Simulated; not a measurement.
**Two runs on Cu**

System: Cu (2 atoms in the cell).
Method of run A: DFT PBEsol, scalar-relativistic, plane waves, PAW, PAW set soft_1, no spin polarisation.

The structure derives from a Materials Project entry. Text and figures count atoms from 1; the logs count them from 0 in places.

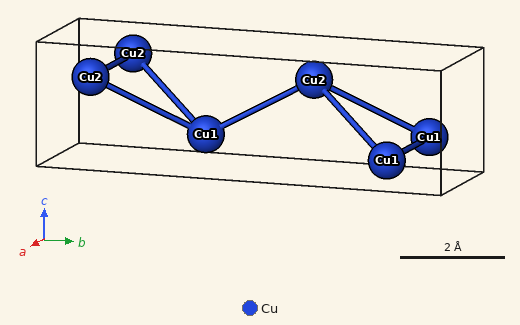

**Figure 1.** The structure (ball-and-stick view of the cell 2 times as large as that of the calculation, set on its symmetry axes, seen slightly off an axis; atoms are numbered from 1 in the order of the input). An atom can appear more than once, as a periodic image. Near neighbours in the periodic cell (some may lie outside the picture): Cu has 10 Cu at 2.43 to 2.60 Å.

Input file, run A:
```yaml
crystal:
  lattice:
    - [1.2146947347, -4.1772371477, 0.0]
    - [1.2146947347, 4.1772371477, 0.0]
    - [0.0, 0.0, 2.4675572805]
  atoms:
    - { symbol: Cu, position: [0.1338543804, 0.8661456196, 0.25] }
    - { symbol: Cu, position: [0.8661456196, 0.1338543804, 0.75] }
basis:
  ecutwfc: 520.0
kpoints:
  mp_grid: { grid: [20, 20, 18] }
hamiltonian:
  xc: pbesol
  pseudopotentials: { kind: paw, paw: { folder: soft_1 } }
scf:
  occupations: { method: gaussian, width: 0.15 }
output:
  forces: true
  stress: true
  eigenvalues: true
```

Command:
```bash
dft run input.yaml --threads 2 --pin off --max-ram 4096MiB --backend cpu --events-out ev --progress --plain --runs-dir out
```

Hardware: 2 threads of Arm Neoverse N1, 98 GiB of memory available, shared host.

Output, shortened to warnings, some set-up lines, iterations and results (run A):
```
Warning: [file] the record states the generating functional pbe (its physics header spells it `PBE`), which answers neither for hamiltonian.xc's functional nor for the pbesol family's — results may be inconsistent (PPs are generated against a specific XC)
Basis set: ecut = 520 eV, 691 PW (Γ), exchange–correlation on 72×72×40 points (8 copies of the dense FFT grid, shifted against one another)
Symmetry: 8 space group operations
k-points: 1110 of 7200
Initial density: superposition of atomic densities (chi_scale 0.1, normalization cell)
[...]
SCF iter   1: F=—  HF=-13179.243235 eV  |F-HF|=—  |Δ(HF+E_count)|=         —  Δρ=2.77e-1  dr2=1.15e1  ethr=3.10e-3  ⟨swp⟩=4.1  Hψ=89828  notcnv=0
SCF iter   2: F=—  HF=-13177.715361 eV  |F-HF|=—  |Δ(HF+E_count)|=    1.53e0  Δρ=1.27e-1  dr2=2.68e0  ethr=3.10e-3  ⟨swp⟩=2.0  Hψ=49763  notcnv=0  defer=141
SCF iter   3: F=—  HF=-13177.252684 eV  |F-HF|=—  |Δ(HF+E_count)|=   4.63e-1  Δρ=4.24e-2  dr2=3.06e-1  ethr=3.10e-3  ⟨swp⟩=2.0  Hψ=37843  notcnv=0  defer=141
SCF iter   4: F=—  HF=-13177.192644 eV  |F-HF|=—  |Δ(HF+E_count)|=   6.00e-2  Δρ=3.05e-3  dr2=1.68e-3  ethr=8.06e-4  ⟨swp⟩=2.0  Hψ=38834  notcnv=0  defer=165
SCF iter   5: F=—  HF=-13177.195960 eV  |F-HF|=—  |Δ(HF+E_count)|=   3.32e-3  Δρ=2.27e-3  dr2=3.83e-3  ethr=4.41e-6  ⟨swp⟩=2.1  Hψ=45112  notcnv=0  defer=165
SCF iter   6: F=—  HF=-13177.194787 eV  |F-HF|=—  |Δ(HF+E_count)|=   1.17e-3  Δρ=6.57e-4  dr2=6.50e-5  ethr=4.41e-6  ⟨swp⟩=2.0  Hψ=37065  notcnv=0  defer=165
SCF iter   7: F=—  HF=-13177.194775 eV  |F-HF|=—  |Δ(HF+E_count)|=   1.21e-5  Δρ=4.70e-5  dr2=1.66e-7  ethr=1.71e-7  ⟨swp⟩=2.0  Hψ=34783  notcnv=0  defer=165
SCF iter   8: F=-13177.194776 eV  HF=-13177.194776 eV  |F-HF|=6.76e-9  |Δ(HF+E_count)|=   1.18e-6  Δρ=1.02e-5  dr2=1.57e-8  ethr=2.63e-10  ⟨swp⟩=5.8  Hψ=113671  notcnv=0
SCF 1 converged in 8 iterations: F = -13177.194776 eV  dr2 = 1.57e-8
SCF converged after 8 iterations
Free energy (F): -13177.194776 eV
Harris-Foulkes:  -13177.194776 eV  (|F-HF|=6.76e-9)
Internal energy: -13177.187837 eV  (E = F + TS)
E sigma→0 (E₀):  -13177.191307 eV
Entropy (-TS):   -0.006938 eV (-3.469 meV/atom)
Fermi energy:    14.917235 eV
--- Per-component energies (eV) ---
  E_band       = -780.252019
  E_kinetic    = 523.130515
  E_local      = -9330.127949  (includes V_loc(G=0)·N_el)
  E_nonlocal   = 1786.507708
  E_hartree    = 3951.034941
  E_xc         = -136.487247
  E_vxc        = -176.882483  (∫ρ·V_xc dr)
  E_paw        = -3560.156171  (= ΣΔE_a)
  E_vpaw       = -1484.965965  (= ΣTr[D̂ρ^β])
  E_aug_tail   = 0.000699  (compensation charges beyond the density's cutoff)
  E_ewald      = -6411.502739
  E_core_change = 0.412405  (= ΣΔE_core)
  E_smearing   = -0.006938  (= −TS)
  E_closure    = 0.000000  (closes the sum)
  Σ components = -13177.194776   (vs F -13177.194776, Δ=0.00e0)
--- Forces (eV/Å), atoms counted from 1 ---
  atom   1  Cu    -0.00000000     0.01878797     0.00000000
  atom   2  Cu     0.00000000    -0.01878797     0.00000000
  max |Σ_I F_I| component: 2.78e-17 eV/Å
--- Stress (GPa, compression-positive) ---
       -3.318779      -0.000000       0.000000
       -0.000000     -12.030992       0.000000
        0.000000       0.000000      -5.756186
  P = ⅓ Tr σ = -7.0353 GPa (-70.353 kbar)
```

For run B the input was changed thus:
```diff
-basis:
-  ecutwfc: 520.0
+  initial_density: { chi_scale: 0.3 }
```

How does run B compare with run A?

The free energy of run B is 2.3 meV per atom higher, which comes mainly from the change of cutoff or grids; a solver setting shouldn't move a converged energy. More plane waves can only lower the energy of a fixed Hamiltonian, so the higher cutoff gives the lower value. The number of SCF iterations is the same. The plane waves at Γ go from 691 to 477.

Output, shortened to warnings, some set-up lines, iterations and results (run B):
```
Warning: [file] the record states the generating functional pbe (its physics header spells it `PBE`), which answers neither for hamiltonian.xc's functional nor for the pbesol family's — results may be inconsistent (PPs are generated against a specific XC)
Basis set: ecut = 420 eV, 477 PW (Γ), exchange–correlation on 60×60×36 points (8 copies of the dense FFT grid, shifted against one another)
Symmetry: 8 space group operations
k-points: 1110 of 7200
Initial density: superposition of atomic densities (chi_scale 0.3, normalization cell)
[...]
SCF iter   1: F=—  HF=-13179.233315 eV  |F-HF|=—  |Δ(HF+E_count)|=         —  Δρ=2.78e-1  dr2=1.16e1  ethr=3.10e-3  ⟨swp⟩=4.1  Hψ=88759  notcnv=0
SCF iter   2: F=—  HF=-13177.721690 eV  |F-HF|=—  |Δ(HF+E_count)|=    1.51e0  Δρ=1.28e-1  dr2=2.73e0  ethr=3.10e-3  ⟨swp⟩=2.0  Hψ=49649  notcnv=0  defer=141
SCF iter   3: F=—  HF=-13177.236539 eV  |F-HF|=—  |Δ(HF+E_count)|=   4.85e-1  Δρ=3.82e-2  dr2=2.44e-1  ethr=3.10e-3  ⟨swp⟩=2.1  Hψ=38896  notcnv=0  defer=141
SCF iter   4: F=—  HF=-13177.188691 eV  |F-HF|=—  |Δ(HF+E_count)|=   4.78e-2  Δρ=2.61e-3  dr2=1.42e-3  ethr=6.41e-4  ⟨swp⟩=1.8  Hψ=37259  notcnv=0  defer=141
SCF iter   5: F=—  HF=-13177.191334 eV  |F-HF|=—  |Δ(HF+E_count)|=   2.64e-3  Δρ=2.12e-3  dr2=3.50e-3  ethr=3.74e-6  ⟨swp⟩=2.2  Hψ=43348  notcnv=0  defer=141
SCF iter   6: F=—  HF=-13177.190263 eV  |F-HF|=—  |Δ(HF+E_count)|=   1.07e-3  Δρ=5.71e-4  dr2=4.69e-5  ethr=3.74e-6  ⟨swp⟩=2.0  Hψ=37118  notcnv=0  defer=141
SCF iter   7: F=—  HF=-13177.190257 eV  |F-HF|=—  |Δ(HF+E_count)|=   6.05e-6  Δρ=3.78e-5  dr2=1.91e-7  ethr=1.23e-7  ⟨swp⟩=2.0  Hψ=34532  notcnv=0  defer=141
SCF iter   8: F=-13177.190258 eV  HF=-13177.190258 eV  |F-HF|=5.31e-9  |Δ(HF+E_count)|=   6.71e-7  Δρ=9.39e-6  dr2=1.37e-8  ethr=2.63e-10  ⟨swp⟩=5.6  Hψ=103734  notcnv=0
SCF 1 converged in 8 iterations: F = -13177.190258 eV  dr2 = 1.37e-8
SCF converged after 8 iterations
Free energy (F): -13177.190258 eV
Harris-Foulkes:  -13177.190258 eV  (|F-HF|=5.31e-9)
Internal energy: -13177.183319 eV  (E = F + TS)
E sigma→0 (E₀):  -13177.186788 eV
Entropy (-TS):   -0.006939 eV (-3.470 meV/atom)
Fermi energy:    14.921896 eV
--- Per-component energies (eV) ---
  E_band       = -780.014656
  E_kinetic    = 523.623959
  E_local      = -9328.539070  (includes V_loc(G=0)·N_el)
  E_nonlocal   = 1784.223209
  E_hartree    = 3949.717196
  E_xc         = -136.598407
  E_vxc        = -177.027416  (∫ρ·V_xc dr)
  E_paw        = -3558.521628  (= ΣΔE_a)
  E_vpaw       = -1481.746033  (= ΣTr[D̂ρ^β])
  E_aug_tail   = 0.001756  (compensation charges beyond the density's cutoff)
  E_ewald      = -6411.502739
  E_core_change = 0.412405  (= ΣΔE_core)
  E_smearing   = -0.006939  (= −TS)
  E_closure    = -0.000000  (closes the sum)
  Σ components = -13177.190258   (vs F -13177.190258, Δ=0.00e0)
--- Forces (eV/Å), atoms counted from 1 ---
  atom   1  Cu    -0.00000000     0.01859285     0.00000000
  atom   2  Cu     0.00000000    -0.01859285     0.00000000
  max |Σ_I F_I| component: 2.78e-17 eV/Å
--- Stress (GPa, compression-positive) ---
       -3.321377      -0.000000       0.000000
       -0.000000     -12.043090       0.000000
        0.000000       0.000000      -5.763351
  P = ⅓ Tr σ = -7.0426 GPa (-70.426 kbar)
```

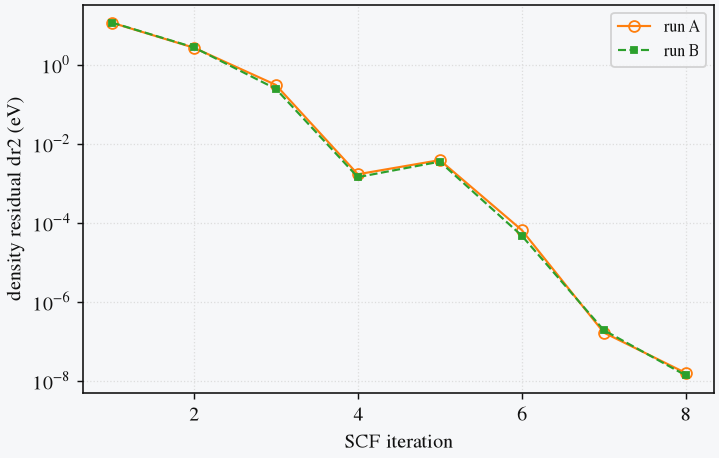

**Figure 2.** Convergence of the two runs: density residual dr2 against the SCF iteration. Run A takes 8 iterations in all, and run B takes 8.

The two runs side by side:

| quantity | run A | run B |
| --- | --- | --- |
| outcome | converged | converged |
| free energy per atom (eV) | −6588.5974 | −6588.5951 |
| energy per atom, smearing taken to zero (eV) | −6588.5957 | −6588.5934 |
| gap on the mesh (eV) | 0.00 | 0.00 |
| pressure (GPa) | −7.04 | −7.04 |
| largest force (eV/Å) | 0.019 | 0.019 |
| SCF iterations | 8 | 8 |
| irreducible k-points | 1110 | 1110 |
| plane waves at Γ | 691 | 477 |
| wall time (shared host) | 41 s | 33 s |

For both runs: Warnings: the PAW datasets were made with another functional.
